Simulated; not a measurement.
Al$_{2}$Ru: several calculations on one system

## 1. Vibrations

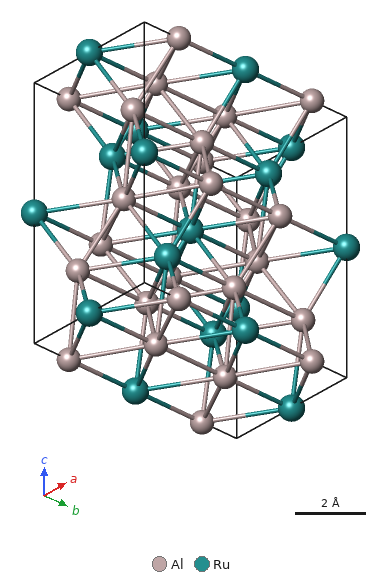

Phonons of solid Al2Ru at 0.98 times its rest volume, space group Fddd (No. 70), at the zone centre. A ball-and-stick model of the conventional cell (4 times the calculation's cell), seen from a free direction. Lengths and directions refer to the drawn axes.

Theory: DFT PBEsol, scalar-relativistic, plane waves, PAW.

Input file:
```yaml
crystal:
  lattice:
    - [0.0, 3.9569838365, 4.3600191962]
    - [2.3348499907, 0.0, 4.3600191962]
    - [2.3348499907, 3.9569838365, 0.0]
  atoms:
    - { symbol: Al, position: [0.0792243796, 0.4207756204, 0.0792243796] }
    - { symbol: Al, position: [0.4207756204, 0.0792243796, 0.4207756204] }
    - { symbol: Al, position: [0.1707756204, 0.8292243796, 0.1707756204] }
    - { symbol: Al, position: [0.8292243796, 0.1707756204, 0.8292243796] }
    - { symbol: Ru, position: [0.75, 0.75, 0.75] }
    - { symbol: Ru, position: [0.5, 0.5, 0.5] }
basis:
  ecutwfc: 420
kpoints:
  mp_grid: { grid: [10, 10, 10] }
hamiltonian:
  xc: pbesol
scf:
  occupations: { method: gaussian, width: 0.01 }
output:
  eigenvalues: true
phonons:
  method: dfpt
  eigenvectors: true
```

Run as
```bash
dft run input.yaml --threads 2 --pin off --max-ram 7168MiB --backend cpu --events-out ev --progress --plain --runs-dir out
```

Frequencies are those without the non-analytic (LO–TO) term.

> List the optical modes.

The calculation's cell holds 6 atoms, so there are 15 optical modes, in 14 levels. No level is unstable.

```tsv
level	symmetry	frequency (cm⁻¹)	activity
1	B₃u	138	infrared-active
2	B₃g	189	Raman-active
3	B₂g	210	Raman-active
4	B₁g	230	Raman-active
5	two close modes	252	not assigned
6	B₂g	255	Raman-active
7	B₁u	274	infrared-active
8	B₃u	310	infrared-active
9	A_g	360	Raman-active
10	A_u	367	silent
11	B₁g	392	Raman-active
12	B₁u	403	infrared-active
13	B₃g	425	Raman-active
14	B₁g	483	Raman-active
```

The modes drawn as arrows (one member of each degenerate set), 6 of the levels:

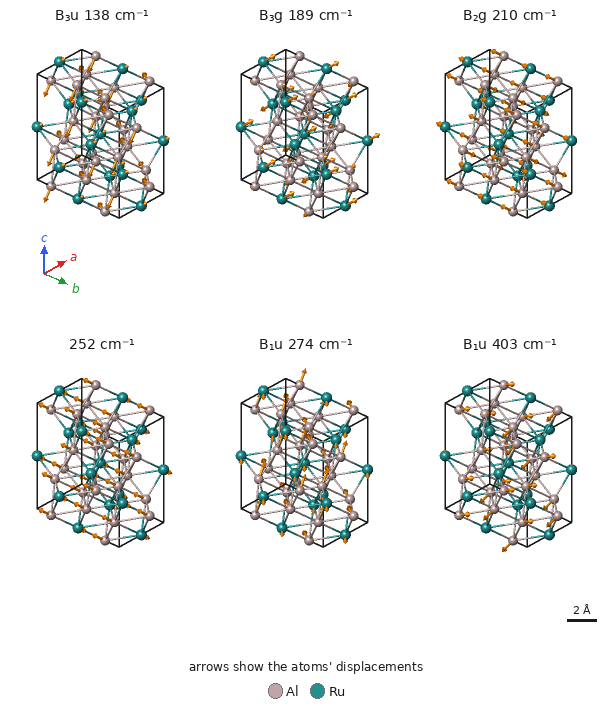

## 2. Vibrations

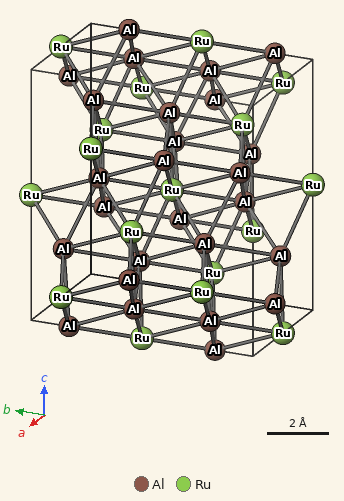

Normal modes of solid Al2Ru at 1.02 times its rest volume, space group Fddd (No. 70), at the zone centre. The picture is a ball-and-stick view of the conventional cell (4 times the calculation's cell), seen from a free direction. Lengths and directions refer to the drawn axes.

Method: DFT PBEsol, scalar-relativistic, plane waves, PAW.

Input file:
```yaml
crystal:
  lattice:
    - [0.0, 4.0183932347, 4.4089283807]
    - [2.3664660528, 0.0, 4.4089283807]
    - [2.3664660528, 4.0183932347, 0.0]
  atoms:
    - { symbol: Al, position: [0.0786061586, 0.4213938414, 0.0786061586] }
    - { symbol: Al, position: [0.4213938414, 0.0786061586, 0.4213938414] }
    - { symbol: Al, position: [0.1713938414, 0.8286061586, 0.1713938414] }
    - { symbol: Al, position: [0.8286061586, 0.1713938414, 0.8286061586] }
    - { symbol: Ru, position: [0.75, 0.75, 0.75] }
    - { symbol: Ru, position: [0.5, 0.5, 0.5] }
basis:
  ecutwfc: 420
kpoints:
  mp_grid: { grid: [10, 10, 10] }
hamiltonian:
  xc: pbesol
scf:
  occupations: { method: gaussian, width: 0.01 }
output:
  eigenvalues: true
phonons:
  method: dfpt
  eigenvectors: true
```

Launched with:
```bash
dft run input.yaml --threads 2 --pin off --max-ram 7168MiB --backend cpu --events-out ev --progress --plain --runs-dir out
```

Frequencies are those without the non-analytic (LO–TO) term.

### List the optical modes.

The calculation's cell holds 6 atoms, so there are 15 optical modes, in 15 levels. The optical modes span 2B₃u + 3B₃g + 2B₂g + 3B₁g + B₂u + 2B₁u + A_g + A_u. No level is unstable.

| level | symmetry | frequency (cm⁻¹) | activity |
| --- | --- | --- | --- |
| 1 | B₃u | 127 | infrared-active |
| 2 | B₃g | 171 | Raman-active |
| 3 | B₂g | 204 | Raman-active |
| 4 | B₁g | 219 | Raman-active |
| 5 | B₂u | 231 | infrared-active |
| 6 | B₂g | 233 | Raman-active |
| 7 | B₃g | 236 | Raman-active |
| 8 | B₁u | 260 | infrared-active |
| 9 | B₃u | 286 | infrared-active |
| 10 | A_g | 336 | Raman-active |
| 11 | A_u | 340 | silent |
| 12 | B₁g | 369 | Raman-active |
| 13 | B₁u | 379 | infrared-active |
| 14 | B₃g | 403 | Raman-active |
| 15 | B₁g | 458 | Raman-active |

The modes drawn as arrows, 6 of the levels:

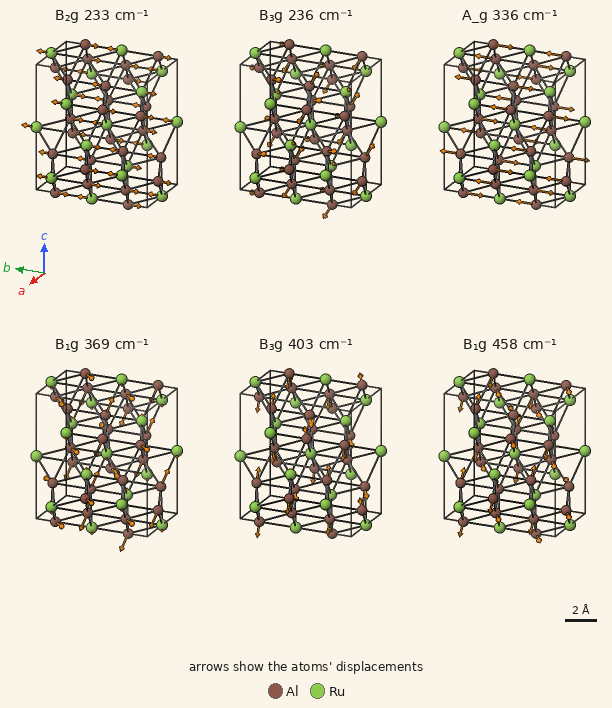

## 3. One mode

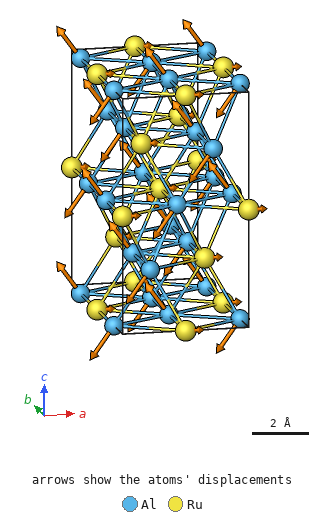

One vibrational mode of crystalline Al2Ru at the zone centre. The orange arrows give the relative displacements of the atoms. The picture is a ball-and-stick view of the conventional cell (4 times the calculation's cell), seen slightly off an axis. Lengths and directions refer to the drawn axes.

All numbers below come from an electronic-structure code, DFT PBEsol, scalar-relativistic, plane waves, PAW. (plane-wave cutoff 420 eV; k-point mesh 10 × 10 × 10; occupations gaussian; smearing width 0.01 eV; no spin polarisation)

Frequencies are those without the non-analytic (LO–TO) term.

Question: What mode is this, and where does it lie in the spectrum?

Answer: This is the B₃u mode at 16.4 meV, the lowest optical level, infrared-active by symmetry. The kinetic energy is shared as Al 85 %, Ru 15 %.

## 4. Softest mode

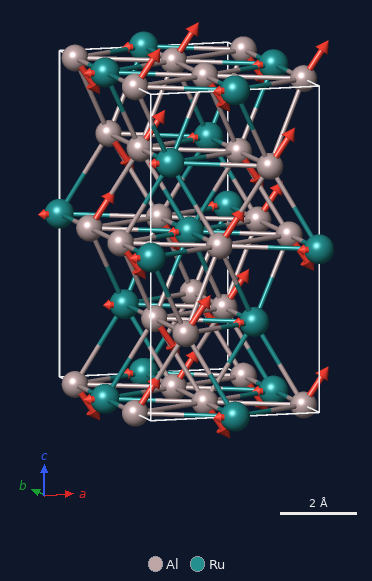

The lowest optical mode of solid Al₂Ru relaxed at 6 GPa, space group Fddd (No. 70), at the zone centre. The red arrows are the displacements of the atoms (eigenvector over the root of the mass), of arbitrary overall length and sign. Style: ball-and-stick. Shown: the conventional cell (4 times the calculation's cell), slightly off an axis. Lengths and directions refer to the drawn axes.

The calculation used an electronic-structure code, DFT PBEsol, scalar-relativistic, plane waves, PAW. Settings: plane-wave cutoff 420 eV; k-point mesh 10 × 10 × 10; occupations gaussian; smearing width 0.01 eV; target pressure 6 GPa; no spin polarisation.

Frequencies are those without the non-analytic (LO–TO) term.

Q: Is this crystal at a minimum with respect to the drawn distortion?

A: Yes: this softest mode has a real frequency, and so have all others here. That speaks for this wave vector alone: the rest of the zone isn't judged here. This is the B₃u mode at 141 cm⁻¹, the lowest optical level, infrared-active by symmetry. The kinetic energy is shared as Al 85 %, Ru 15 %.

Run times: 4 timed runs behind this (PBEsol phonon) took 2.6 to 2.7 min of wall time each, on 2 threads of Intel Xeon Platinum 8488C (Sapphire Rapids). The hosts were shared, and the program was a development build.
